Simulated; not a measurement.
## Geometry relaxation, with input and output: Ta4N3 (part 1 of 2)

- system: Ta4N3 (I4/mmm, 7 atoms in the cell)
- method: DFT r2SCAN, scalar-relativistic, plane waves, PAW, no spin polarisation

The structure derives from a Materials Project entry. It belongs to a series of runs on one base structure; here: volume × 1.10, shape and atoms relaxed. Figures and captions count atoms from 1; the log counts them from 0 in places.

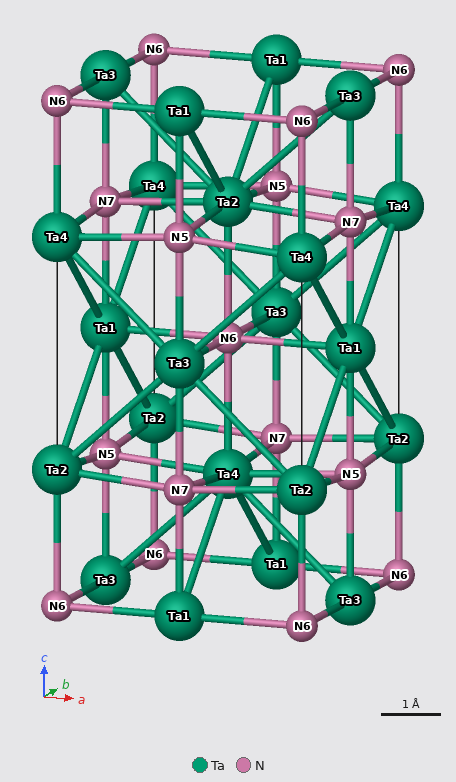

Fig. 1: The structure as given in the input (ball-and-stick view of the cell 2 times as large as that of the calculation, set on its symmetry axes, seen slightly off an axis; atoms are numbered from 1 in the order of the input). An atom can appear more than once, as a periodic image.

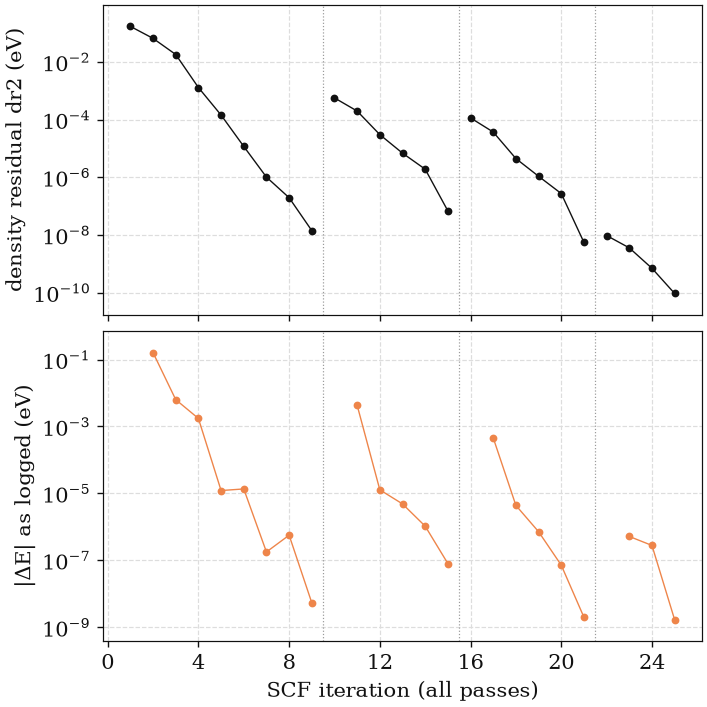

Fig. 2: Convergence of the self-consistent field: density residual dr2 and size of the energy change against the SCF iteration. The dotted lines part the SCF passes of the relaxation: geometry steps, rejected trials and re-solves on a re-selected basis. The passes take 9, 6, 6 and 4 iterations.

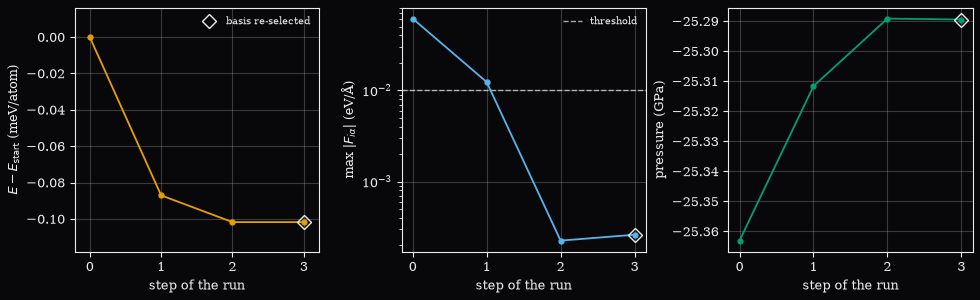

Fig. 3: Progress of the relaxation, step by step (the first geometry is step 0 here and step 1 in the log). After 2 geometry steps the energy has fallen by 0.1 meV per atom. The largest force component goes from 0.061 to 0.00026 eV/Å. Pressure: −25.36 GPa at the start and −25.29 GPa at the end. The largest moves relative to the cell, 0.011 Å, are those of Ta2 and Ta4. N stays in place. Distances before and after: Ta2–N6 2.388 → 2.401 Å, Ta1–Ta2 3.046 → 3.039 Å. The space group stays I4/mmm (No. 139). A last SCF at the same geometry on a re-selected plane-wave basis shifts the energy by next to nothing (0.0 meV per atom). (Atoms are counted from 1 in the order of the input.)

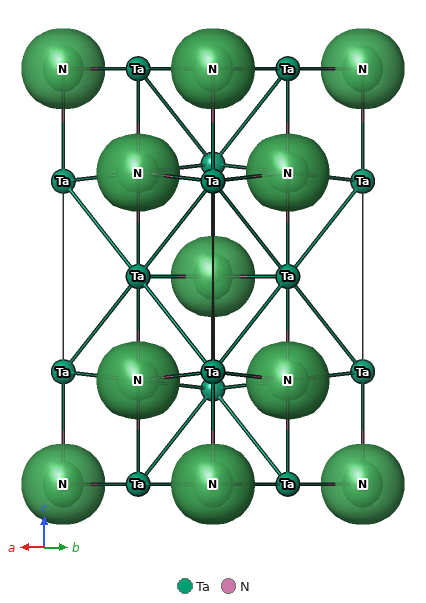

Fig. 4: Isosurface of the ELF at 0.7 (green), seen along [110]. Only the valence region is drawn (cores and ρ < 0.01 e/Å³ removed). Sticks mark near contacts. The outline is the cell set on symmetry axes. Values along some short contacts: Ta–N (2.22 Å): the ELF is about 0.15 at the midpoint (a polar contact without a shared pair, in a metal). Ta–Ta (3.04 Å): the ELF is about 0.40 at the midpoint (no shared electron pair). The plotted fields are those of the smooth pseudo-waves, so they aren't physical inside the PAW spheres.

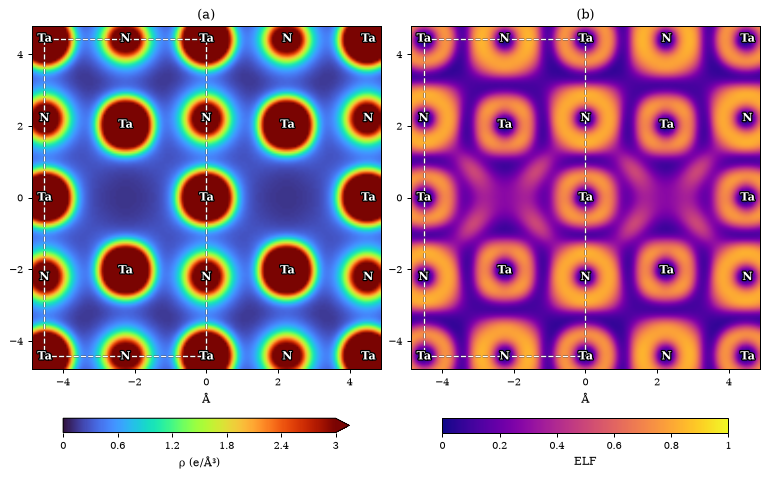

Fig. 5: (a) valence pseudo-density; (b) electron localisation function on the (010) plane of the conventional cell. The section cuts through Ta and N sites. Ta–N (2.22 Å): the density is about 0.51 e/Å³ at the midpoint; the ELF is about 0.15 at the midpoint; no shared pair; the contact is polar. Ta–Ta (3.04 Å): ρ at the midpoint is about 0.28 e/Å³; the ELF is about 0.40 at the midpoint (no shared electron pair). Ta–N (2.26 Å): ρ at the midpoint is about 0.49 e/Å³; the ELF is about 0.20 at the midpoint (no shared pair; the contact is polar). Ta–N (2.40 Å): ρ is about 0.36 e/Å³ halfway; the ELF is about 0.15 at the midpoint (no shared pair; the contact is polar). Away from the nuclei the density in this plane falls to 0.14 e/Å³ at its lowest. The strong features right at Ta lie inside the PAW spheres (semicore, d or f shells) and say nothing about bonding.

The input that produced these results follows, with the program's output.

The input:
```yaml
crystal:
  lattice:
    - [-2.260152748, 2.260152748, 4.4308977757]
    - [2.260152748, -2.260152748, 4.4308977757]
    - [2.260152748, 2.260152748, -4.4308977757]
  atoms:
    - { symbol: Ta, position: [0.0, 0.5, 0.5] }
    - { symbol: Ta, position: [0.2695127107, 0.2695127107, 0.0] }
    - { symbol: Ta, position: [0.5, 0.0, 0.5] }
    - { symbol: Ta, position: [0.7304872893, 0.7304872893, 0.0] }
    - { symbol: "N", position: [0.75, 0.25, 0.5] }
    - { symbol: "N", position: [0.0, 0.0, 0.0] }
    - { symbol: "N", position: [0.25, 0.75, 0.5] }
basis:
  ecutwfc: 500
kpoints:
  mp_grid: { grid: [12, 12, 12] }
hamiltonian:
  xc: r2scan
scf:
  occupations: { method: gaussian, width: 0.1 }
output:
  forces: true
  stress: true
  eigenvalues: true
  write_density: true
  write_potential: true
  elf: true
  volumetric_format: npy
relax:
  adjacent_minimum: "off"
  f_tol: 0.01
  max_steps: 30
  cell: { stress_tol: 0.1, fix: [volume] }
```

Launched with:
```bash
dft run input.yaml --threads 2 --pin off --max-ram 5120MiB --backend cpu --events-out ev --progress --plain --runs-dir out
```

Output:
```
Engine: dft, x86_64-unknown-linux-gnu
Pseudopotentials: kind: paw
Pseudopotential: Ta, paw, valence charge 13, recommended cutoff 500 eV (meta_gga), Ta.paw
Pseudopotential: N, paw, valence charge 5, recommended cutoff 500 eV (meta_gga), N.paw
Functional definition: r2SCAN
  parameter k0 = 0.174
  parameter k1 = 0.065
  parameter a1 = 4.9479
  exchange = r2scan_x(k0 = k0, k1 = k1, a1 = a1)
  correlation = r2scan_c
Crystal: 7 atoms, lattice volume = 90.537 Å³
Basis set: ecut = 500 eV, 2301 PW (Γ), exchange–correlation on 160×160×160 points (64 copies of the dense FFT grid, shifted against one another)
Bands: 41, of which v1, the nominal top of the filled ones, is band 34 counted from 1 (33 counted from 0)
Symmetry: 16 space group operations
Space group: I4/mmm (ITA 139), of the structure as read, at distance tolerance 4.5e-5 Å
k-points: 163 of 1728
Non-local potential: Ta, projectors of the file, l = 0: 3, l = 1: 2, l = 2: 2, l = 3: 1
Non-local potential: N, projectors of the file, l = 0: 2, l = 1: 2, l = 2: 1
PAW form: soft (Blöchl's): semilocal exchange-correlation on the pseudo side does not see the compensation charge
PAW frozen core: Ta, regenerated for the run's functional (the file was generated under x = pbe(κ = 0.804, μ = 0.2195149727645171), c = pbe(β = 0.06672455060314922))
PAW frozen core: N, regenerated for the run's functional (the file was generated under x = pbe(κ = 0.804, μ = 0.2195149727645171), c = pbe(β = 0.06672455060314922))
PAW one-centre angular grid: Ta, 590 points (default); XC on 160 Gauss nodes
PAW one-centre angular grid: N, 302 points (default); XC on 160 Gauss nodes
Initial density: superposition of atomic densities (neutral atoms: chi_scale 0, normalization atom), corrected by the library's trained network
Initial wavefunctions: pseudopotential atomic-orbital guess
Functional: x = r2scan, c = r2scan; τ floored in thin density (d = 2e-4 eV/Å³)
SCF iter   1: F=—  HF=-40938.290530 eV  |F-HF|=—  |Δ(HF+E_count)|=         —  Δρ=1.27e-2  dr2=1.70e-1  dr2_τ=3.11e-1  ethr=1.77e-3  ⟨swp⟩=5.3  Hψ=26254  notcnv=0
preconditioner: auto → Kerker (q_TF=auto, 2.595 Å⁻¹)  [metal: Δε(μ)=0.004 eV  Ē_g=8.784 eV  σ=0.100 eV  W_gap=0.02  n_scr=30 (ndim 8)  ℏωp=23.1 eV  f_vac=0.000  D(μ)=2.01/eV (n_scr^D=14)]
SCF iter   2: F=—  HF=-40938.451454 eV  |F-HF|=—  |Δ(HF+E_count)|=   1.61e-1  Δρ=8.64e-3  dr2=6.52e-2  dr2_τ=3.43e-3  ethr=2.53e-4  ⟨swp⟩=2.0  Hψ=11524  notcnv=0  defer=383
SCF iter   3: F=—  HF=-40938.457803 eV  |F-HF|=—  |Δ(HF+E_count)|=   6.35e-3  Δρ=3.40e-3  dr2=1.80e-2  dr2_τ=3.80e-3  ethr=9.73e-5  ⟨swp⟩=2.0  Hψ=9272  notcnv=0  defer=383
SCF iter   4: F=—  HF=-40938.456066 eV  |F-HF|=—  |Δ(HF+E_count)|=   1.74e-3  Δρ=9.43e-4  dr2=1.29e-3  dr2_τ=1.63e-4  ethr=2.68e-5  ⟨swp⟩=2.0  Hψ=8794  notcnv=0  defer=383
SCF iter   5: F=—  HF=-40938.456054 eV  |F-HF|=—  |Δ(HF+E_count)|=   1.22e-5  Δρ=3.55e-4  dr2=1.43e-4  dr2_τ=7.59e-6  ethr=1.92e-6  ⟨swp⟩=2.1  Hψ=8826  notcnv=0  defer=383
SCF iter   6: F=—  HF=-40938.456067 eV  |F-HF|=—  |Δ(HF+E_count)|=   1.36e-5  Δρ=1.23e-4  dr2=1.17e-5  dr2_τ=2.47e-6  ethr=2.13e-7  ⟨swp⟩=2.0  Hψ=9812  notcnv=0  defer=383
SCF iter   7: F=—  HF=-40938.456067 eV  |F-HF|=—  |Δ(HF+E_count)|=   1.78e-7  Δρ=3.86e-5  dr2=1.01e-6  dr2_τ=8.27e-8  ethr=1.75e-8  ⟨swp⟩=2.0  Hψ=9414  notcnv=0  defer=388
SCF iter   8: F=—  HF=-40938.456068 eV  |F-HF|=—  |Δ(HF+E_count)|=   5.65e-7  Δρ=1.49e-5  dr2=1.95e-7  dr2_τ=2.13e-8  ethr=1.50e-9  ⟨swp⟩=2.2  Hψ=10429  notcnv=0  defer=388
SCF iter   9: F=-40938.456068 eV  HF=-40938.456068 eV  |F-HF|=4.57e-9  |Δ(HF+E_count)|=   5.39e-9  Δρ=3.62e-6  dr2=1.41e-8  dr2_τ=1.52e-9  ethr=1.49e-10  ⟨swp⟩=15.9  Hψ=48077  notcnv=0
SCF 1 converged in 9 iterations: F = -40938.456068 eV  dr2 = 1.41e-8
  greatest PAW one-centre occupation: 0.998 electrons in one spin orbital (limit 2), on the Ta atom at site 3 (counted from 0), in its partial waves of l = 0
relax step   1: F+E_penalty+E_count = -40938.45606797 eV  Δ(F+E_penalty+E_count) = +0.000e0 eV  max|allowed force component| = 6.127e-2 eV/Å  Δτ_max = 0.0000 Å  P = -25.363 GPa  Ω = 90.537 Å³  fix = [volume]  reactions: volume -25.363 GPa  (9 SCF iters, dr2 threshold 1.00e-7 eV, accepted)
Initial density: handed on by an earlier stage of this run
Initial wavefunctions: those handed on with the density
iter 1 solved again at ethr=9.36e-7 eV; its pass at ethr=3.10e-3 eV (dr2=6.27e-4 eV) is discarded
SCF iter   1: F=—  HF=-40938.452375 eV  |F-HF|=—  |Δ(HF+E_count)|=         —  Δρ=8.22e-4  dr2=5.63e-4  dr2_τ=1.00e-2  ethr=9.36e-7  ⟨swp⟩=2.2  Hψ=29704  notcnv=0
preconditioner: auto → Kerker (q_TF=auto, 2.595 Å⁻¹)  [metal: Δε(μ)=0.007 eV  Ē_g=8.741 eV  σ=0.100 eV  W_gap=0.04  n_scr=30 (ndim 8)  ℏωp=23.1 eV  f_vac=0.000  D(μ)=2.07/eV (n_scr^D=14)]
SCF iter   2: F=—  HF=-40938.456670 eV  |F-HF|=—  |Δ(HF+E_count)|=   4.30e-3  Δρ=4.98e-4  dr2=1.97e-4  dr2_τ=4.95e-6  ethr=8.41e-7  ⟨swp⟩=2.0  Hψ=12158  notcnv=0
SCF iter   3: F=—  HF=-40938.456683 eV  |F-HF|=—  |Δ(HF+E_count)|=   1.28e-5  Δρ=1.57e-4  dr2=3.00e-5  dr2_τ=4.49e-6  ethr=2.94e-7  ⟨swp⟩=2.0  Hψ=8920  notcnv=0
SCF iter   4: F=—  HF=-40938.456678 eV  |F-HF|=—  |Δ(HF+E_count)|=   4.86e-6  Δρ=5.78e-5  dr2=6.84e-6  dr2_τ=4.61e-7  ethr=4.48e-8  ⟨swp⟩=2.0  Hψ=9169  notcnv=0
SCF iter   5: F=—  HF=-40938.456677 eV  |F-HF|=—  |Δ(HF+E_count)|=   1.05e-6  Δρ=4.34e-5  dr2=1.90e-6  dr2_τ=9.38e-8  ethr=1.02e-8  ⟨swp⟩=2.1  Hψ=8396  notcnv=0
SCF iter   6: F=-40938.456677 eV  HF=-40938.456677 eV  |F-HF|=1.08e-8  |Δ(HF+E_count)|=   8.03e-8  Δρ=7.65e-6  dr2=6.81e-8  dr2_τ=6.30e-9  ethr=3.50e-10  ⟨swp⟩=9.2  Hψ=51044  notcnv=0
SCF 2 converged in 6 iterations: F = -40938.456677 eV  dr2 = 6.81e-8
relax step   2: F+E_penalty+E_count = -40938.45667656 eV  Δ(F+E_penalty+E_count) = -6.086e-4 eV  max|allowed force component| = 1.236e-2 eV/Å  Δτ_max = 0.0083 Å  P = -25.312 GPa  Ω = 90.537 Å³  energy of the carried Pulay correction = -2.072e-17 eV  fix = [volume]  reactions: volume -25.312 GPa  (6 SCF iters, dr2 threshold 2.35e-7 eV, accepted)
iter 1 solved again at ethr=1.69e-7 eV; its pass at ethr=3.10e-3 eV (dr2=1.13e-4 eV) is discarded
```

Timing: the r2SCAN fixed-volume relaxation behind this (7 atoms in its input) took 2.5 min of wall time on 2 threads of virtual AMD Turin (Zen 5), with a peak memory of 1.1 GiB. The host was shared, and the program was a development build.
